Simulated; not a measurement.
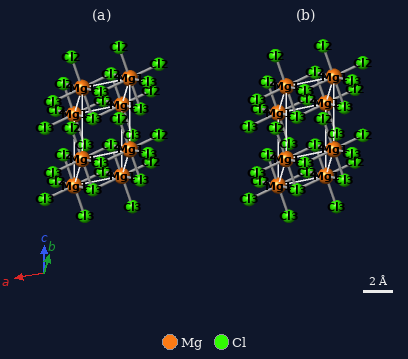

The structure of crystalline MgCl$_{2}$ (set up in P-3m1) before (left) and after (right) a relaxation, at one scale.

A ball-and-stick model of the cell of the calculation, seen from a free direction.

Theory: DFT r2SCAN, scalar-relativistic, plane waves, PAW.

Input file:
```yaml
crystal:
  lattice:
    - [3.6443358841, 0.0, 0.0]
    - [-1.8221679421, 3.1560874556, 0.0]
    - [0.0, 0.0, 5.95717175]
  atoms:
    - { symbol: Mg, position: [0.0, 0.0, 0.0] }
    - { symbol: Cl, position: [0.33333333, 0.66666667, 0.22899248] }
    - { symbol: Cl, position: [0.66666667, 0.33333333, 0.77100752] }
basis:
  ecutwfc: 500
kpoints:
  mp_grid: { grid: [9, 9, 4] }
hamiltonian:
  xc: r2scan
scf:
  occupations: { method: gaussian, width: 0.02 }
output:
  forces: true
  stress: true
  eigenvalues: true
relax:
  adjacent_minimum: "off"
  f_tol: 0.005
  max_steps: 80
  cell: { stress_tol: 0.05 }
```

Question: Summarise the run.

Answer: The largest moves relative to the cell, 0.027 Å, are those of Cl2 and Cl3. Cl2 goes along −c. Mg stays in place. The volume changes by +2.0 %, with a = b 3.644 → 3.641 Å (−0.1 %), c 5.957 → 6.083 Å (+2.1 %). The space group stays P-3m1 (No. 164). The energy falls by 0.4 meV per atom in 3 accepted moves (4 points after the start). Largest force component: 0.014 eV/Å at the start, 0.00063 eV/Å at the end. Pressure: 0.06 GPa at the start and 0.01 GPa at the end. At 1 point the geometry stayed and the basis and grid were re-selected for the new cell (energy shift of 0.1 meV per atom at most each time). The run took of the order of 25 core-seconds on a shared host.
